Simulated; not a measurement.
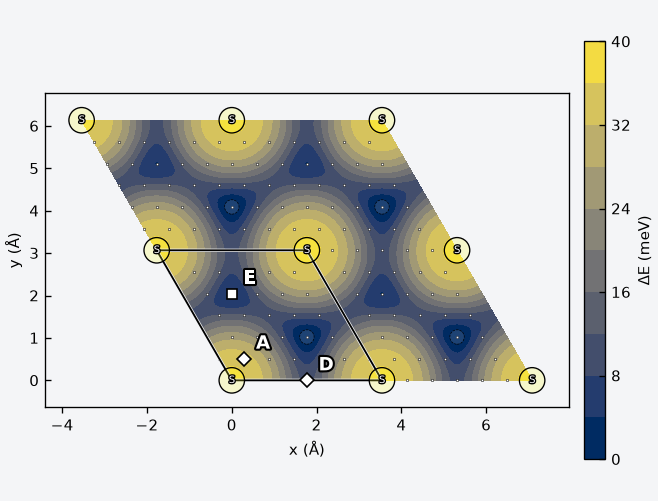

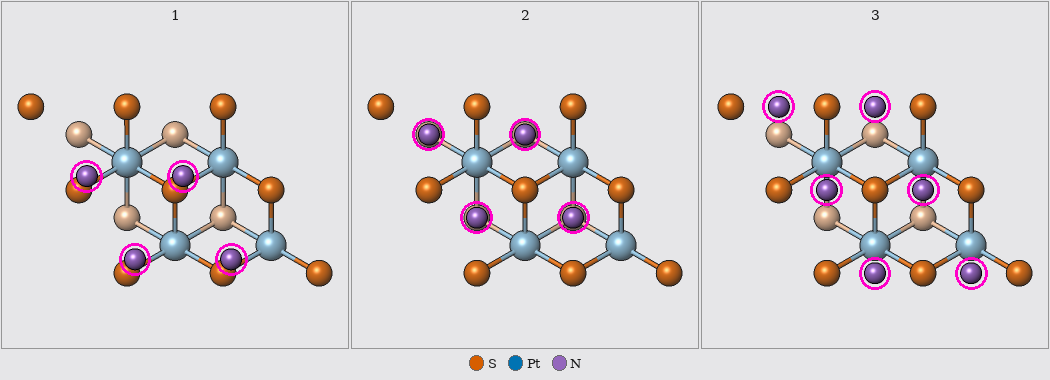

N₂ on a two-dimensional sheet of PtS₂ (1T type) (3 atoms of substrate and one adsorbate in a 1 × 1 cell). N2 is moved over the surface cell; relaxed at each place: the height of the adsorbate's atoms and the top layer of the substrate; the origin of the map has the adsorbate above S3. Places are given modulo a cell vector. The map is drawn in real space over the plane of the surface. The grid has 6 × 6 points; 10 points were computed and 26 follow by symmetry. Energies: meV, counted from the lowest grid point. With one adsorbate in each 1 × 1 cell, its nearest image is 3.5 Å away, so neighbouring adsorbates interact. All numbers below come from an electronic-structure code, DFT PBE+D3(BJ), scalar-relativistic, plane waves, PAW. Settings: cutoff 420 eV, k-mesh 9×9×1, gaussian smearing 0.05 eV, no spin polarisation.

In the figure: filled contours, dots at the grid points, labelled circles for the atoms of the top layer and small ones for the second layer, the outline of one cell of the 2 × 2 shown, lettered points. Between grid points the surface is interpolated. The numbered pictures are the structures at these points, in random order. Rings mark the moved atoms.

**Which structure belongs to which point?**

A is structure 1: (1/6, 1/6) of the cell vectors, 33.7 meV; D is structure 3: a bridge site between two S atoms, (3/6, 0/6) of the cell vectors, 10.5 meV; E is structure 2: a threefold hollow over a third-layer S atom, (2/6, 4/6) of the cell vectors, 3.9 meV.

PAW datasets: the set soft_1.

The run behind this (5 atoms in its input) needed 22 min of wall time on one thread of Arm Neoverse V2. Launch command: `dft run input.yaml --threads 1 --pin off --max-ram 3072MiB --backend cpu --events-out ev --progress --plain --runs-dir out`. The host was shared, so the time is rough. The program was a development build.
